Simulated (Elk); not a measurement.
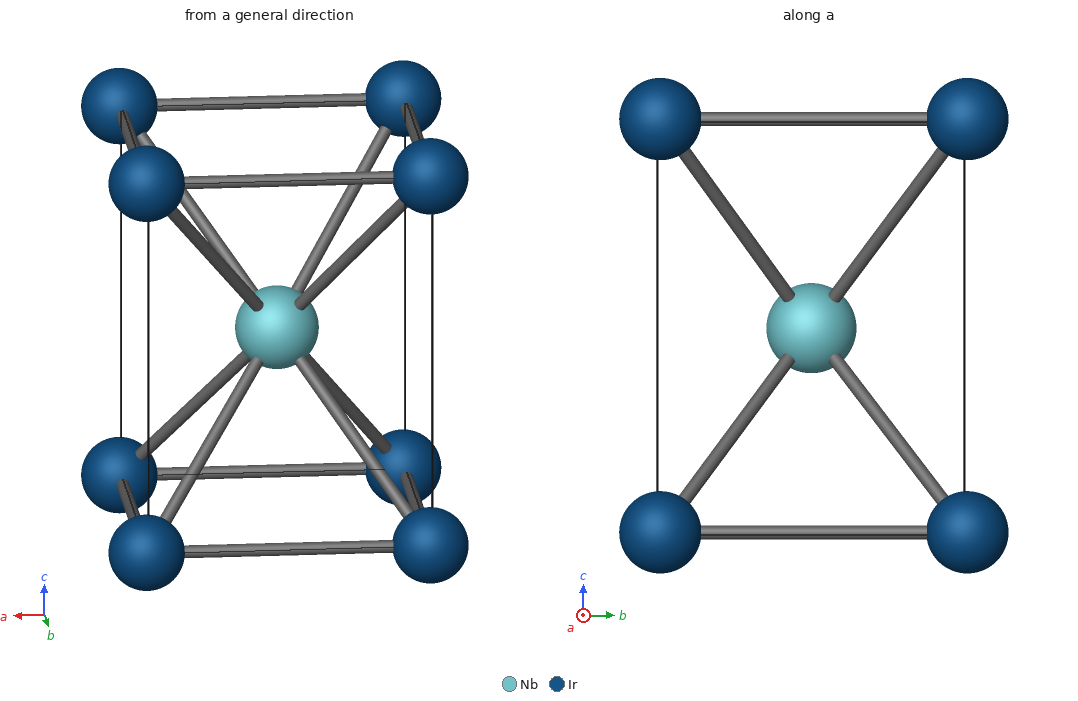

We look at a ball-and-stick model of the crystal from a general direction and along the a axis. Thin lines show the unit cell, with boundary atoms drawn in all their periodic places.

### Which compound is drawn?

NbIr. The cell holds 1 Nb, 1 Ir, counting shared atoms by their share.

### Does the bonding give isolated units, chains, sheets or a framework?

The bonds build a three-dimensional framework.

### Which ideal structure underlies this cell?

Strictly the space group is Cm (No. 8, within 0.01 Å). It is a distorted form of a primitive tetragonal structure, space group P4/mmm (No. 123) within 0.25 Å: CuAu (L1₀) type.

Starting structure: a structure listed in the Materials Project. The cell was then strained or its atoms displaced on purpose. It went into a calculation with Elk.

Run time: the Elk run behind this (2 atoms in its input) needed 8.1 min on one thread (processor not recorded).
